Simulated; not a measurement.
## K3Sb: an electron-density study

Space group P6_3/mmc.

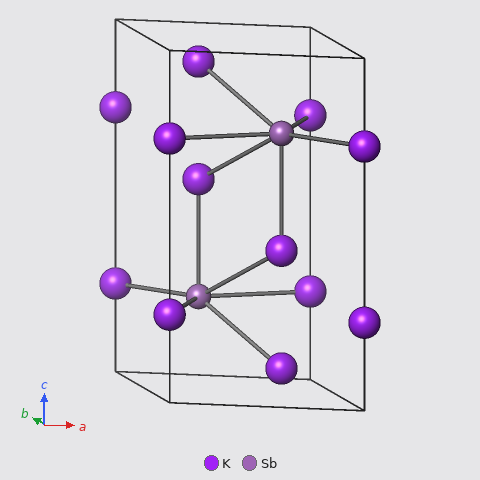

The conventional cell.

```cif
data_structure
_symmetry_space_group_name_H-M 'P 1'
_symmetry_Int_Tables_number 1
_cell_length_a 6.0250
_cell_length_b 6.0250
_cell_length_c 10.6930
_cell_angle_alpha 90.000
_cell_angle_beta 90.000
_cell_angle_gamma 120.000
_cell_volume 336.16
loop_
_atom_site_label
_atom_site_type_symbol
_atom_site_fract_x
_atom_site_fract_y
_atom_site_fract_z
_atom_site_occupancy
K1 K 0.00000 0.00000 0.25000 1
K2 K 0.00000 0.00000 0.75000 1
K3 K 0.33333 0.66667 0.58300 1
K4 K 0.66667 0.33333 0.08300 1
K5 K 0.33333 0.66667 0.91700 1
K6 K 0.66667 0.33333 0.41700 1
Sb1 Sb 0.33333 0.66667 0.25000 1
Sb2 Sb 0.66667 0.33333 0.75000 1
```

Method: DFT PBE, scalar-relativistic, plane waves, PAW.

Core electrons are frozen (PAW), so the maps are meaningful between the atoms, not at the nuclei.

Part 1: Bonding charge

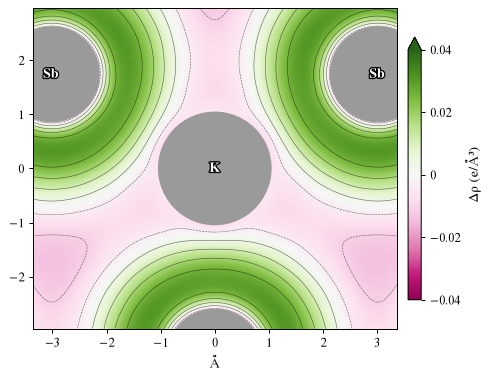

Deformation density (self-consistent density less superposed neutral spherical atoms): a map on the (001) plane of the conventional cell, with grey discs over the atomic cores. Cores are masked to 1.0 Å (K) and 0.9 Å (Sb).

> Describe the bonding charge.

K–Sb (3.48 Å): Δρ is +0.02 e/Å³ at the midpoint.
K–K (3.57 Å): Δρ is −0.014 e/Å³ at the midpoint (this contact isn't in the plane drawn).
Over the whole cell, outside the masked cores, the largest gain, 0.03 e/Å³, lies 1.4 Å from an antimony nucleus, and the largest loss, 0.014 e/Å³, lies 1.7 Å from a potassium nucleus.
The rearranged charge, half the integral of |Δρ|, is about 0.22 e an atom.
Bader charges: K +0.67 and Sb −2.00 e.

Part 2: Change of volume

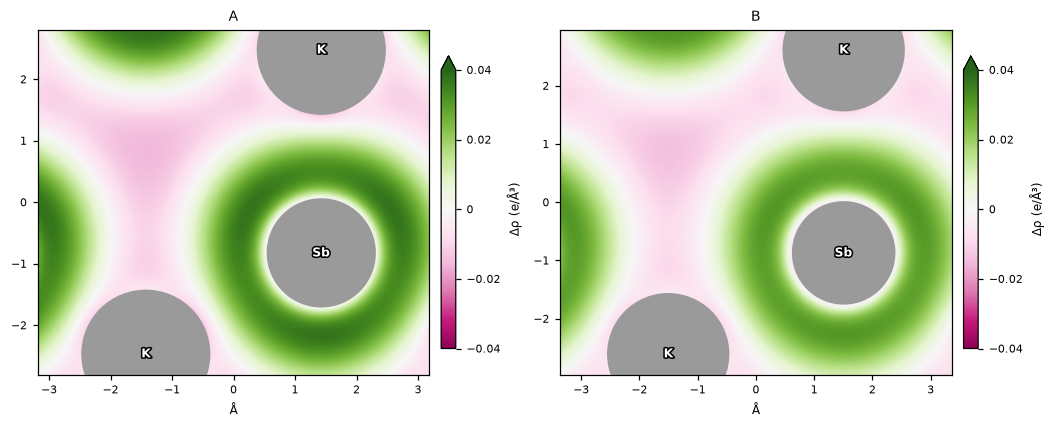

K3Sb: deformation density on the (001) plane of the conventional cell at two volumes, with the same fractional coordinates and one colour scale. Grey discs cover the cores.

> How do the two volumes compare, and how does the bonding charge respond?

B is the larger cell: A has 85 % of the volume of B. From B to A, K–Sb goes from 3.48 to 3.30 Å, and Δρ at its midpoint from +0.021 to +0.024 e/Å³. The pressure is 0.6 GPa in B and 3.9 GPa in A. Bader charges in B: K +0.67 and Sb −2.00 e; in A: K +0.65 and Sb −1.94 e. The rearranged charge is 0.22 e an atom in B and 0.22 e in A.

Part 3: Moving an atom

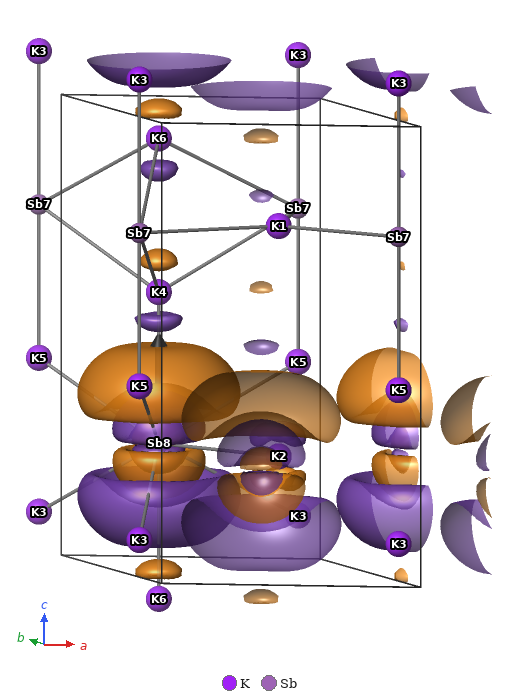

Sb8 was moved by 0.05 Å along [0 0 1] in the axes of the cell drawn (arrow, not to scale). Change of the density less the rigid motion of the neutral atom's own density: orange surfaces at +0.0006 and purple ones at −0.0006 e/Å³, in the cell of the calculation (origin moved) seen slightly off an axis.

> Describe the electronic response.

About 0.04 e is rearranged in the cell. Outside the cores the largest gain lies at the edge of the masked core of Sb, and the largest loss lies there too, on other sides.

> What restoring force does the calculation give for this move?

The force on it changes by 0.11 eV/Å along the move, against it: a stiffness of about 2.3 eV/Å² for this sublattice shift.

Part 4: Putting it together

Charge passes from K (Pauling electronegativity 0.82) to Sb (2.05), the direction that the scale predicts. The two pressures give a mean stiffness −ΔP/Δln V of about 20 GPa over this range, with the atoms held at their fractional positions.

Run times: 42 s (base cell), 43 s (scaled cell) and 59 s (moved atom), on 2 threads of Arm Neoverse V1, on a shared host.
